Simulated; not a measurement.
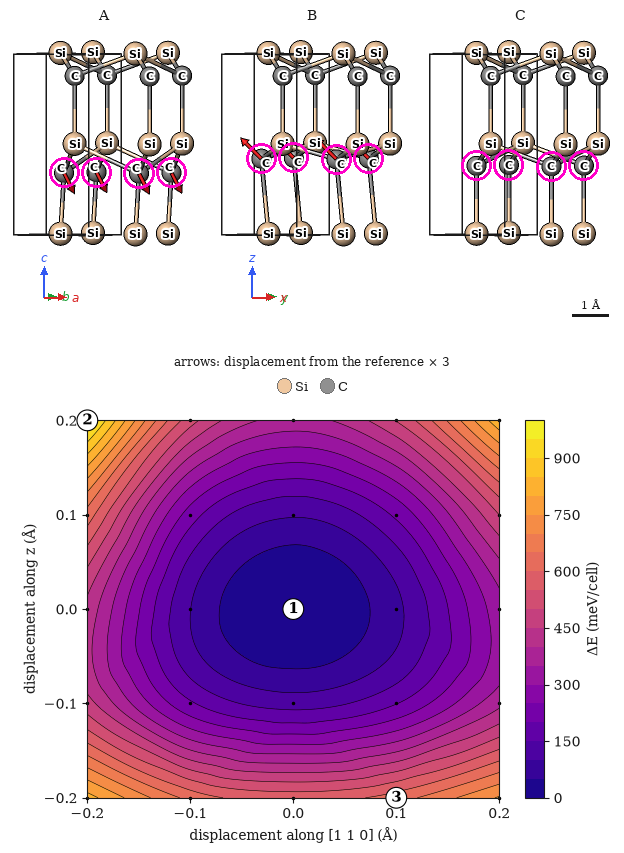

A scan of solid SiC (P6_3mc): a C atom (one in each cell of 4 atoms) is moved over the plane of the Cartesian directions [1 1 0] and z, all else fixed. The map is interpolated between the computed points (dots). The frames are shuffled; each belongs to one numbered point. Style: ball-and-stick. Shown: the cell of the calculation, repeated 2 × 2 × 1 with one cell outlined, nearly along the normal of the scanned plane. The ringed atoms are those of the scanned coordinates. Red arrows: displacements from the reference.

Level of theory: DFT PBE, scalar-relativistic, plane waves, PAW. (plane-wave cutoff 420 eV; k-point mesh 12 × 12 × 6; occupations gaussian; smearing width 0.05 eV; no spin polarisation). Energies (free energies at the smearing named) are counted from the relaxed crystal.

Which frame belongs to which numbered point?

Answer. Point 1 is frame C, at (0.00, 0.00) and 0 meV/cell; 2 is frame B, at (−0.20, 0.20) and 987 meV/cell; 3 is frame A, at (0.10, −0.20) and 626 meV/cell. In pairs of (displacement along [1 1 0] (Å); displacement along z (Å)): the lowest computed point lies at (0.00, 0.00) (0 meV/cell), the highest at (−0.20, 0.20) (987 meV/cell).  Over the ranges scanned the energy rises by about as much along both axes.

Timing: 25 of the runs behind this (PBE single point; inputs of 4 atoms) needed 1.3 to 8.5 s of wall time each (median 5.4 s), on 1 to 2 threads of Intel Xeon 6975P-C (Granite Rapids) or Intel Xeon Platinum 8259CL (Skylake/Cascade Lake). The hosts were shared with other jobs. The program was a development build.
